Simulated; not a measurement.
The input:

```
crystal:
  lattice:
    - [0.0, 4.23191947, 4.23191947]
    - [4.23191947, 0.0, 4.23191947]
    - [4.23191947, 4.23191947, 0.0]
  atoms:
    - { symbol: F, position: [0.805, 0.195, 0.195] }
    - { symbol: F, position: [0.195, 0.805, 0.195] }
    - { symbol: F, position: [0.195, 0.805, 0.805] }
    - { symbol: F, position: [0.805, 0.195, 0.805] }
    - { symbol: F, position: [0.195, 0.195, 0.805] }
    - { symbol: F, position: [0.805, 0.805, 0.195] }
    - { symbol: Rb, position: [0.25, 0.25, 0.25] }
    - { symbol: Rb, position: [0.75, 0.75, 0.75] }
    - { symbol: Co, position: [0.0, 0.0, 0.0] }
  symmetry: { detect: false, time_reversal: true }
kpoints:
  mp_grid: { grid: [5, 5, 5], shift: [0, 0, 0] }
  band_path:
    path:
      - [0.0, 0.0, 0.0]
      - [0.5, 0.0, 0.5]
      - [0.625, 0.25, 0.625]
      - [0.375, 0.375, 0.75]
      - [0.0, 0.0, 0.0]
      - [0.5, 0.5, 0.5]
      - [0.5, 0.25, 0.75]
      - [0.5, 0.0, 0.5]
    npoints: 8
magnetization:
  spin_polarized: true
scf:
  occupations: { method: fermi_dirac }
  lower_state_search: "off"
  max_iter: 200
hamiltonian:
  pseudopotentials: { kind: paw }
  xc: pbe
  hubbard:
    projectors: all-electron-ortho-atomic
    sites: [{ species: Co, l: d, u: 2.84, j: 0.81 }]
basis:
  ecutwfc: 420
  fft_grid_basis: typed
output:
  forces: true
  stress: true
  eigenvalues: true
  bader: true
  populations: true
  elf: true
  write_potential: true
  volumetric_format: npy
  dos:
    e_range: [-12, 8]
    de: 0.05
    projected: { site_lists: { Co: [Co], F: [F], Rb: [Rb] } }
checkpoint:
  read: saved_state
```

Predict the main features of the band structure and density of states. The path is Γ–X–U–K–Γ–L–W–X.

A semiconductor. The gap along this path is 1.37 eV, from the valence-band top at X to the conduction-band bottom at U; the smallest direct gap, at X, is only slightly larger at 1.38 eV. The top filled level has spin down and the bottom empty one spin down. By projected weight, the top eV of the valence band is Co 3d (55 %) and F 2p (45 %). The two spin channels differ: the cell has a net moment of 1.0 μB, with spin up in the majority.

Gaps of Fe, Co and Ni magnets come out somewhat low on these PAW datasets. The run kept no symmetry, so the electronic state (orbital or magnetic order) can be less symmetric than the lattice. The atoms aren't at rest in this cell (largest force 5.5 eV/Å), so the relaxed material can differ. The cell is at 20 GPa in this functional.

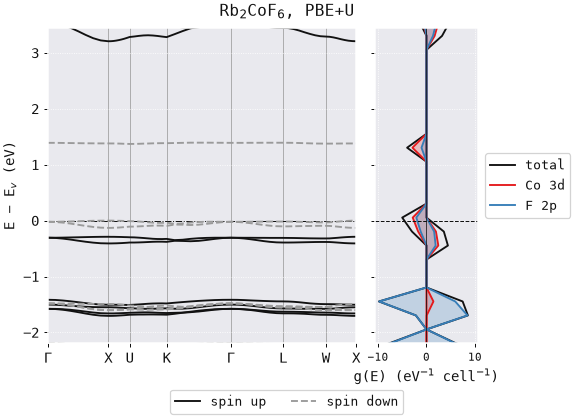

Band structure and density of states. Energies are counted from the top of the valence band. The path runs straight from each named point to the next. The partial curves are projected on Löwdin-orthogonalised atomic shells. Spin-down states are drawn negative.

The run behind this (9 atoms in its input) took 97 s of wall time on 2 threads (processor not recorded). The program was a development build.
